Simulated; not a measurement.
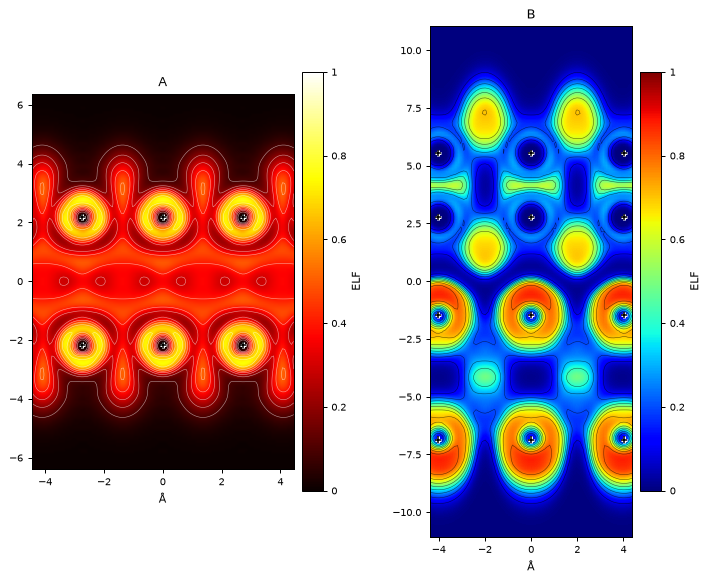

The electron localisation function of 2 systems, each on a plane through atoms (crosses mark nuclei in the plane).

Computed with DFT PBE+D3(BJ), scalar-relativistic, plane waves, PAW.

System 1: InSe (slab), the (010) plane of the calculation cell, a cut from vacuum to vacuum. 

```yaml
crystal:
  lattice:
    - [4.02703, 0.00000, 0.00000]
    - [-2.01352, 3.48751, 0.00000]
    - [0.00000, 0.00000, 54.14562]
  atoms:
    - { symbol: In, position: [0.00000, 0.00000, 0.44890] }
    - { symbol: In, position: [0.00000, 0.00000, 0.39730] }
    - { symbol: Se, position: [0.33333, 0.66667, 0.47270] }
    - { symbol: Se, position: [0.33333, 0.66667, 0.37339] }
    - { symbol: In, position: [0.33333, 0.66667, 0.60271] }
    - { symbol: In, position: [0.33333, 0.66667, 0.55111] }
    - { symbol: Se, position: [0.66667, 0.33333, 0.62661] }
    - { symbol: Se, position: [0.66667, 0.33333, 0.52728] }
```

System 2: W (slab), the (100) plane of the calculation cell, a cut from vacuum to vacuum. 

```cif
data_structure
_symmetry_space_group_name_H-M 'P 1'
_symmetry_Int_Tables_number 1
_cell_length_a 8.2083
_cell_length_b 8.2083
_cell_length_c 20.4680
_cell_angle_alpha 90.000
_cell_angle_beta 90.000
_cell_angle_gamma 109.471
_cell_volume 1300.19
loop_
_atom_site_label
_atom_site_type_symbol
_atom_site_fract_x
_atom_site_fract_y
_atom_site_fract_z
_atom_site_occupancy
W1 W 0.16667 0.16667 0.39085 1
W2 W 0.16667 0.50000 0.39085 1
W3 W 0.16667 0.83333 0.39085 1
W4 W 0.50000 0.16667 0.39085 1
W5 W 0.50000 0.50000 0.39085 1
W6 W 0.50000 0.83333 0.39085 1
W7 W 0.83333 0.16667 0.39085 1
W8 W 0.83333 0.50000 0.39085 1
W9 W 0.83333 0.83333 0.39085 1
W10 W 0.33333 0.33333 0.49735 1
W11 W 0.33333 0.66667 0.49735 1
W12 W 0.33333 0.00000 0.49735 1
W13 W 0.66667 0.33333 0.49735 1
W14 W 0.66667 0.66667 0.49735 1
W15 W 0.66667 0.00000 0.49735 1
W16 W 0.00000 0.33333 0.49735 1
W17 W 0.00000 0.66667 0.49735 1
W18 W 0.00000 0.00000 0.49735 1
W19 W 0.50000 0.50000 0.60384 1
W20 W 0.50000 0.83333 0.60384 1
W21 W 0.50000 0.16667 0.60384 1
W22 W 0.83333 0.50000 0.60384 1
W23 W 0.83333 0.83333 0.60384 1
W24 W 0.83333 0.16667 0.60384 1
W25 W 0.16667 0.50000 0.60384 1
W26 W 0.16667 0.83333 0.60384 1
W27 W 0.16667 0.16667 0.60384 1
```

> Which map belongs to which system?

Panel A is system 2, W: the plane holds W. W–W (2.74 Å): the ELF is about 0.40 at the midpoint. Panel B is system 1, InSe: the plane holds Se and In. In–In (2.79 Å): the ELF reaches about 0.55 near the midpoint.

Cost: of two timed runs behind this (PBE+D3(BJ) relaxation; inputs of 8 to 27 atoms), the shorter needed 1.7 min of wall time and the longer 3.1 min, on 2 to 8 threads of Arm Neoverse V2 or Intel Xeon Platinum 8488C (Sapphire Rapids). Launch command of the longer: `dft run input.yaml --threads 2 --pin off --max-ram 5120MiB --backend cpu --events-out ev --progress --plain --runs-dir out`. The hosts were shared, so the times are rough. The program was a development build.
